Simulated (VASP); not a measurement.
Optical-spectrum calculation, with input and output: MoSe2 (part 2 of 4)

MoSe2 (P-3m1, 6 atoms in the cell); Kohn-Sham DFT of a periodic cell, PBEsol, VASP PAW PBE potentials, recommended, no spin polarisation (VASP 6.6.1); cutoff 520 eV, 9×9×2 k-mesh, Gaussian smearing of 0.02 eV. The structure derives from a Materials Project entry.

Geometry of the input (Å; fractional positions):
```
3.3211  0.0000  0.0000
-1.6605  2.8761  0.0000
0.0000  0.0000  22.8938
Mo 0.3333  0.6667  0.8520
Mo 0.6667  0.3333  0.1480
Se 0.6667  0.3333  0.7798
Se 0.3333  0.6667  0.0758
Se 0.6667  0.3333  0.9242
Se 0.3333  0.6667  0.2202
```

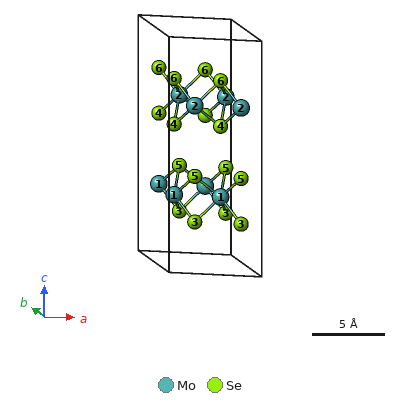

**Figure 1.** The structure (ball-and-stick view of the 2 × 2 repeat of the cell, with the vacuum cut short, seen slightly off an axis; atoms are numbered from 1 in the order of the input).

Parts of OUTCAR, continued
```
 k-point    24 :       0.3333    0.3333    0.5000
  band No.  band energies     occupation
      1     -59.8371      2.00000
      2     -59.8371      2.00000
      3     -34.0615      2.00000
      4     -34.0615      2.00000
      5     -34.0307      2.00000
      6     -34.0307      2.00000
      7     -33.9814      2.00000
      8     -33.9814      2.00000
      9     -11.3489      2.00000
     10     -11.3489      2.00000
     11     -11.2243      2.00000
     12     -11.2243      2.00000
     13      -4.1987      2.00000
     14      -4.1425      2.00000
     15      -3.6603      2.00000
     16      -3.6603      2.00000
     17      -3.1563      2.00000
     18      -3.0713      2.00000
     19      -2.5638      2.00000
     20      -2.5638      2.00000
     21      -2.0396      2.00000
     22      -2.0396      2.00000
     23      -1.1753      2.00000
     24      -1.1753      2.00000
     25       0.8222      2.00000
     26       0.8837      2.00000
     27       2.2861      0.00000
     28       2.2861      0.00000
     29       3.3053      0.00000
     30       3.6715      0.00000
     31       3.9430      0.00000
     32       3.9430      0.00000
     33       5.2086      0.00000
     34       5.2086      0.00000
     35       7.0308      0.00000
     36       7.7421      0.00000
     37       7.7576      0.00000
     38       7.7576      0.00000
 [bands above 38 left out]

------------------------ aborting loop because EDIFF is reached ----------------------------------------

  FORCE on cell =-STRESS in cart. coord.  units (eV):
  Direction    XX          YY          ZZ          XY          YZ          ZX
  --------------------------------------------------------------------------------------
  -------------------------------------------------------------------------------------
  Total       -2.7682539     -2.7682539     -0.8720037      0.0000000      0.0000000     -0.0000000
  in kB      -20.2821340    -20.2821340     -6.3888997      0.0000000      0.0000000     -0.0000000
  external PRESSURE =     -15.6510559 kB  Pullay stress =       0.0000000 kB

 VOLUME and BASIS-vectors are now :
 -----------------------------------------------------------------------------
  energy-cutoff  :      520.00
  volume of cell :      218.68
      direct lattice vectors                 reciprocal lattice vectors
     3.321062948  0.000000000  0.000000000     0.301108415  0.173845024  0.000000000
    -1.660531474  2.876124881  0.000000000     0.000000000  0.347690049  0.000000000
     0.000000000  0.000000000 22.893806920     0.000000000  0.000000000  0.043679935

 POSITION                                       TOTAL-FORCE (eV/Angst)
 -----------------------------------------------------------------------------------
     -0.00000      1.91742     19.50469        -0.000000      0.000000      0.004419
      1.66053      0.95871      3.38912        -0.000000      0.000000     -0.004419
      1.66053      0.95871     17.85172         0.000000      0.000000      0.107657
     -0.00000      1.91742      1.73445         0.000000     -0.000000      0.074550
      1.66053      0.95871     21.15935        -0.000000      0.000000     -0.074550
     -0.00000      1.91742      5.04208         0.000000     -0.000000     -0.107657
 -----------------------------------------------------------------------------------
    total drift:                                0.000000     -0.000000      0.000000

  FREE ENERGIE OF THE ION-ELECTRON SYSTEM (eV)
  ---------------------------------------------------
  free  energy   TOTEN  =       -43.1788152477 eV

  energy  without entropy=      -43.1788152477  energy(sigma->0) =      -43.17881525

 electrical conductivity sigma (Mega S m-1) (frequency dependency in vasprun.xml)
  --------------------------------------------------------------------------------------
       0.000      -0.000      -0.000
      -0.000       0.000       0.000
      -0.000       0.000       0.000

  frequency dependent IMAGINARY DIELECTRIC FUNCTION (independent particle, no local field effects) density-density
     E(ev)      X         Y         Z        XY        YZ        ZX
  --------------------------------------------------------------------------------------------------------------
     0.00000     0.00000     0.00000     0.00000     0.00000     0.00000     0.00000
     0.87904     0.34742     0.34742     0.04261    -0.00000    -0.00000     0.00000
     1.75808     2.71040     2.71040     0.15701    -0.00000    -0.00000     0.00000
     2.63713    15.98920    15.98920     2.03743    -0.00000    -0.00000     0.00000
     3.51617     9.46166     9.46166     2.95479    -0.00000    -0.00000    -0.00000
     4.39521     6.67530     6.67530    10.89974    -0.00000     0.00000    -0.00000
     5.27425     5.68865     5.68865     8.25767    -0.00000     0.00000     0.00000
     6.15329     3.50412     3.50412     3.74301    -0.00000    -0.00000     0.00000
     7.03233     1.92426     1.92426     4.31096    -0.00000    -0.00000    -0.00000
     7.91138     1.80521     1.80521     4.93644    -0.00000    -0.00000    -0.00000
     8.79042     1.71524     1.71524     3.80104    -0.00000    -0.00000    -0.00000
     9.66946     2.74478     2.74478     2.76445    -0.00000    -0.00000     0.00000
    10.54850     2.80464     2.80464     2.98386    -0.00000     0.00000     0.00000
    11.42754     2.15155     2.15155     1.60250    -0.00000    -0.00000     0.00000
    12.30658     1.18506     1.18506     1.47716    -0.00000    -0.00000     0.00000
    13.18563     1.00750     1.00750     1.14397    -0.00000     0.00000    -0.00000
    14.06467     0.71483     0.71483     0.51614    -0.00000    -0.00000    -0.00000
    14.94371     0.48289     0.48289     0.29898    -0.00000    -0.00000     0.00000
    15.82275     0.20635     0.20635     0.12339    -0.00000    -0.00000     0.00000
    16.70179     0.11886     0.11886     0.04537    -0.00000    -0.00000     0.00000
    17.58083     0.02375     0.02375     0.01890    -0.00000    -0.00000    -0.00000
    18.45988     0.01692     0.01692     0.01643    -0.00000    -0.00000     0.00000
    19.33892     0.01323     0.01323     0.01337    -0.00000    -0.00000     0.00000
    20.21796     0.01070     0.01070     0.01275    -0.00000     0.00000     0.00000
    21.09700     0.00907     0.00907     0.01064    -0.00000    -0.00000    -0.00000
    21.97604     0.00727     0.00727     0.01089    -0.00000     0.00000    -0.00000
    22.85508     0.00647     0.00647     0.00745    -0.00000     0.00000     0.00000
    23.73413     0.00602     0.00602     0.00756    -0.00000    -0.00000    -0.00000
    24.61317     0.00491     0.00491     0.00549    -0.00000     0.00000    -0.00000
    25.49221     0.00359     0.00359     0.00414    -0.00000    -0.00000    -0.00000
    26.37125     0.00309     0.00309     0.00317    -0.00000     0.00000    -0.00000
    27.25029     0.00285     0.00285     0.00289    -0.00000     0.00000    -0.00000
    28.12934     0.00268     0.00268     0.00269    -0.00000     0.00000    -0.00000
    29.00838     0.00258     0.00258     0.00256    -0.00000     0.00000    -0.00000
    29.88742     0.00256     0.00256     0.00250    -0.00000     0.00000    -0.00000
    30.76646     0.00263     0.00263     0.00253    -0.00000     0.00000    -0.00000
    31.64550     0.00285     0.00285     0.00267    -0.00000     0.00000    -0.00000
    32.52454     0.00331     0.00331     0.00301    -0.00000     0.00000    -0.00000
    33.40359     0.00426     0.00426     0.00372    -0.00000     0.00000    -0.00000
    34.28263     0.00639     0.00639     0.00532    -0.00000     0.00000    -0.00000
    35.16167     0.01262     0.01262     0.01000    -0.00000     0.00000    -0.00000
    36.04071     0.05654     0.05654     0.04706    -0.00000     0.00000    -0.00000
    36.91975     0.81195     0.81195     0.47507    -0.00000    -0.00000     0.00000
    37.79879     0.32960     0.32960     0.38091    -0.00000     0.00000    -0.00000
    38.67784     0.22719     0.22719     0.38617    -0.00000    -0.00000    -0.00000
    39.55688     0.02296     0.02296     0.04353    -0.00000    -0.00000     0.00000
    40.43592     0.03492     0.03492     0.04441    -0.00000     0.00000     0.00000
    41.31496     0.07183     0.07183     0.05680    -0.00000    -0.00000    -0.00000
    42.19400     0.03434     0.03434     0.04980    -0.00000     0.00000     0.00000
    43.07304     0.04132     0.04132     0.04035    -0.00000     0.00000     0.00000
    43.95209     0.05022     0.05022     0.04819    -0.00000    -0.00000    -0.00000
    44.83113     0.02950     0.02950     0.03244    -0.00000     0.00000    -0.00000
    45.71017     0.03391     0.03391     0.02500    -0.00000     0.00000     0.00000
    46.58921     0.02315     0.02315     0.02096    -0.00000    -0.00000     0.00000
    47.46825     0.00259     0.00259     0.00319    -0.00000     0.00000     0.00000
    48.34729     0.00128     0.00128     0.00126    -0.00000     0.00000    -0.00000
    49.22634     0.00097     0.00097     0.00096    -0.00000     0.00000    -0.00000
    50.10538     0.00081     0.00081     0.00080    -0.00000     0.00000    -0.00000
    50.98442     0.00070     0.00070     0.00069    -0.00000     0.00000    -0.00000
    51.86346     0.00062     0.00062     0.00061    -0.00000     0.00000    -0.00000
    52.74250     0.00055     0.00055     0.00055    -0.00000     0.00000    -0.00000
    53.62155     0.00050     0.00050     0.00050    -0.00000     0.00000    -0.00000
    54.50059     0.00046     0.00046     0.00046    -0.00000     0.00000    -0.00000
    55.37963     0.00042     0.00042     0.00042    -0.00000     0.00000    -0.00000
    56.25867     0.00039     0.00039     0.00039    -0.00000     0.00000    -0.00000
    57.13771     0.00036     0.00036     0.00036    -0.00000     0.00000    -0.00000
    58.01675     0.00034     0.00034     0.00034    -0.00000     0.00000    -0.00000
    58.89580     0.00032     0.00032     0.00032    -0.00000     0.00000    -0.00000
    59.77484     0.00030     0.00030     0.00030    -0.00000     0.00000    -0.00000
    60.65388     0.00028     0.00028     0.00028    -0.00000     0.00000    -0.00000
    61.53292     0.00027     0.00027     0.00027    -0.00000     0.00000    -0.00000
    62.41196     0.00035     0.00035     0.00026    -0.00000     0.00000    -0.00000
    63.29100     0.00037     0.00037     0.00029    -0.00000     0.00000    -0.00000
    64.17005     0.00024     0.00024     0.00026    -0.00000     0.00000    -0.00000
    65.04909     0.00022     0.00022     0.00022    -0.00000     0.00000    -0.00000
    65.92813     0.00022     0.00022     0.00021    -0.00000     0.00000    -0.00000
    66.80717     0.00039     0.00039     0.00021    -0.00000     0.00000    -0.00000
    67.68621     0.00035     0.00035     0.00031    -0.00000     0.00000    -0.00000
    68.56525     0.00050     0.00050     0.00059    -0.00000    -0.00000    -0.00000
    69.44430     0.00043     0.00043     0.00053    -0.00000    -0.00000     0.00000
    70.32334     0.00052     0.00052     0.00047    -0.00000     0.00000    -0.00000
    71.20238     0.00046     0.00046     0.00053    -0.00000     0.00000     0.00000
    72.08142     0.00095     0.00095     0.00060    -0.00000     0.00000    -0.00000
    72.96046     0.00025     0.00025     0.00018    -0.00000     0.00000    -0.00000
    73.83950     0.00015     0.00015     0.00014    -0.00000     0.00000    -0.00000
    74.71855     0.00014     0.00014     0.00013    -0.00000     0.00000    -0.00000
    75.59759     0.00013     0.00013     0.00013    -0.00000     0.00000    -0.00000
    76.47663     0.00012     0.00012     0.00012    -0.00000     0.00000    -0.00000
    77.35567     0.00012     0.00012     0.00012    -0.00000     0.00000    -0.00000
    78.23471     0.00011     0.00011     0.00011    -0.00000     0.00000    -0.00000
    79.11376     0.00011     0.00011     0.00011    -0.00000     0.00000    -0.00000
    79.99280     0.00010     0.00010     0.00010    -0.00000     0.00000    -0.00000
    80.87184     0.00010     0.00010     0.00010    -0.00000     0.00000    -0.00000
    81.75088     0.00010     0.00010     0.00010    -0.00000     0.00000    -0.00000
    82.62992     0.00009     0.00009     0.00009    -0.00000     0.00000    -0.00000
    83.50896     0.00009     0.00009     0.00009    -0.00000     0.00000    -0.00000
    84.38801     0.00009     0.00009     0.00009    -0.00000     0.00000    -0.00000
    85.26705     0.00008     0.00008     0.00008    -0.00000     0.00000    -0.00000
    86.14609     0.00008     0.00008     0.00008    -0.00000     0.00000    -0.00000
    87.02513     0.00008     0.00008     0.00008    -0.00000     0.00000    -0.00000

  frequency dependent      REAL DIELECTRIC FUNCTION (independent particle, no local field effects) density-density
     E(ev)        X           Y           Z          XY          YZ          ZX
  --------------------------------------------------------------------------------------------------------------
     0.00000    10.25660    10.25660     5.77718    -0.00000    -0.00000     0.00000
     0.87904    11.42765    11.42765     5.95219    -0.00000    -0.00000     0.00000
     1.75808    15.05489    15.05489     6.68171    -0.00000    -0.00000     0.00000
     2.63713     8.10440     8.10440     7.25047    -0.00000     0.00000     0.00000
     3.51617     2.58909     2.58909     7.34598    -0.00000     0.00000    -0.00000
     4.39521     0.44938     0.44938    10.52175     0.00000     0.00000     0.00000
     5.27425     0.08561     0.08561    -0.46816     0.00000     0.00000    -0.00000
     6.15329    -2.18325    -2.18325     0.62548     0.00000     0.00000    -0.00000
     7.03233    -0.97536    -0.97536     0.61687     0.00000     0.00000    -0.00000
     7.91138     0.29835     0.29835     0.63755     0.00000    -0.00000     0.00000
     8.79042     0.95397     0.95397     1.11308     0.00000    -0.00000     0.00000
     9.66946     0.05291     0.05291    -1.12726     0.00000     0.00000    -0.00000
    10.54850    -0.33431    -0.33431    -1.66543     0.00000    -0.00000    -0.00000
    11.42754    -0.82719    -0.82719    -1.40359     0.00000    -0.00000    -0.00000
    12.30658    -0.77251    -0.77251    -1.07774     0.00000     0.00000    -0.00000
    13.18563    -0.76999    -0.76999    -0.98008     0.00000     0.00000    -0.00000
    14.06467    -0.59873    -0.59873    -0.76504     0.00000     0.00000    -0.00000
    14.94371    -0.42202    -0.42202    -0.54390     0.00000     0.00000    -0.00000
    15.82275    -0.20275    -0.20275    -0.26069     0.00000     0.00000     0.00000
    16.70179    -0.10203    -0.10203    -0.05605     0.00000     0.00000    -0.00000
    17.58083     0.11933     0.11933     0.12345     0.00000     0.00000    -0.00000
    18.45988     0.26643     0.26643     0.25311     0.00000     0.00000    -0.00000
    19.33892     0.36552     0.36552     0.34887     0.00000     0.00000    -0.00000
    20.21796     0.44540     0.44540     0.42662     0.00000     0.00000    -0.00000
    21.09700     0.50821     0.50821     0.49124     0.00000     0.00000    -0.00000
    21.97604     0.56211     0.56211     0.54293     0.00000     0.00000    -0.00000
    22.85508     0.60754     0.60754     0.58816     0.00000     0.00000    -0.00000
    23.73413     0.64731     0.64731     0.62859     0.00000     0.00000    -0.00000
    24.61317     0.68135     0.68135     0.66275     0.00000     0.00000    -0.00000
    25.49221     0.71276     0.71276     0.69493     0.00000     0.00000    -0.00000
    26.37125     0.74132     0.74132     0.72457     0.00000     0.00000    -0.00000
    27.25029     0.76734     0.76734     0.75111     0.00000     0.00000    -0.00000
    28.12934     0.79157     0.79157     0.77557     0.00000     0.00000    -0.00000
    29.00838     0.81462     0.81462     0.79860     0.00000     0.00000    -0.00000
    29.88742     0.83713     0.83713     0.82080     0.00000     0.00000    -0.00000
    30.76646     0.85986     0.85986     0.84283     0.00000     0.00000    -0.00000
    31.64550     0.88383     0.88383     0.86556     0.00000     0.00000    -0.00000
    32.52454     0.91068     0.91068     0.89032     0.00000     0.00000    -0.00000
    33.40359     0.94343     0.94343     0.91948     0.00000     0.00000    -0.00000
    34.28263     0.98878     0.98878     0.95813     0.00000     0.00000    -0.00000
    35.16167     1.06638     1.06638     1.02103    -0.00000     0.00000    -0.00000
    36.04071     1.28488     1.28488     1.19279    -0.00000     0.00000    -0.00000
    36.91975     1.05915     1.05915     1.17011    -0.00000     0.00000     0.00000
    37.79879     0.45323     0.45323     0.75051     0.00000    -0.00000    -0.00000
    38.67784     0.69412     0.69412     0.82524     0.00000    -0.00000    -0.00000
    39.55688     0.66468     0.66468     0.60496     0.00000    -0.00000    -0.00000
    40.43592     0.79202     0.79202     0.76344     0.00000    -0.00000    -0.00000
    41.31496     0.78993     0.78993     0.77732     0.00000     0.00000    -0.00000
    42.19400     0.81174     0.81174     0.82498     0.00000     0.00000     0.00000
    43.07304     0.81890     0.81890     0.80813     0.00000    -0.00000    -0.00000
    43.95209     0.82075     0.82075     0.81378     0.00000     0.00000    -0.00000
    44.83113     0.82316     0.82316     0.82306     0.00000    -0.00000    -0.00000
    45.71017     0.84612     0.84612     0.84069     0.00000     0.00000    -0.00000
    46.58921     0.83222     0.83222     0.83491     0.00000     0.00000    -0.00000
    47.46825     0.84855     0.84855     0.84819     0.00000     0.00000    -0.00000
    48.34729     0.86329     0.86329     0.86294     0.00000     0.00000    -0.00000
    49.22634     0.87301     0.87301     0.87248     0.00000     0.00000    -0.00000
    50.10538     0.88076     0.88076     0.88014     0.00000     0.00000    -0.00000
    50.98442     0.88734     0.88734     0.88666     0.00000     0.00000    -0.00000
    51.86346     0.89308     0.89308     0.89237     0.00000     0.00000    -0.00000
    52.74250     0.89821     0.89821     0.89747     0.00000     0.00000    -0.00000
    53.62155     0.90283     0.90283     0.90209     0.00000     0.00000    -0.00000
    54.50059     0.90704     0.90704     0.90629     0.00000     0.00000    -0.00000
    55.37963     0.91091     0.91091     0.91016     0.00000     0.00000    -0.00000
    56.25867     0.91449     0.91449     0.91374     0.00000     0.00000    -0.00000
    57.13771     0.91780     0.91780     0.91705     0.00000     0.00000    -0.00000
    58.01675     0.92089     0.92089     0.92015     0.00000     0.00000    -0.00000
    58.89580     0.92378     0.92378     0.92304     0.00000     0.00000    -0.00000
    59.77484     0.92649     0.92649     0.92576     0.00000     0.00000    -0.00000
    60.65388     0.92905     0.92905     0.92831     0.00000     0.00000    -0.00000
    61.53292     0.93147     0.93147     0.93072     0.00000     0.00000    -0.00000
    62.41196     0.93380     0.93380     0.93301     0.00000     0.00000    -0.00000
    63.29100     0.93579     0.93579     0.93517     0.00000     0.00000    -0.00000
    64.17005     0.93782     0.93782     0.93714     0.00000     0.00000    -0.00000
    65.04909     0.93980     0.93980     0.93911     0.00000     0.00000    -0.00000
```

The VASP run behind this (6 atoms in its input) took 6 min (wall time) on one MPI rank of Intel Xeon Platinum 8488C (Sapphire Rapids). Command: `mpirun -np 1 vasp_std > vasp.out`. The host was shared with other jobs, which can slow a run.
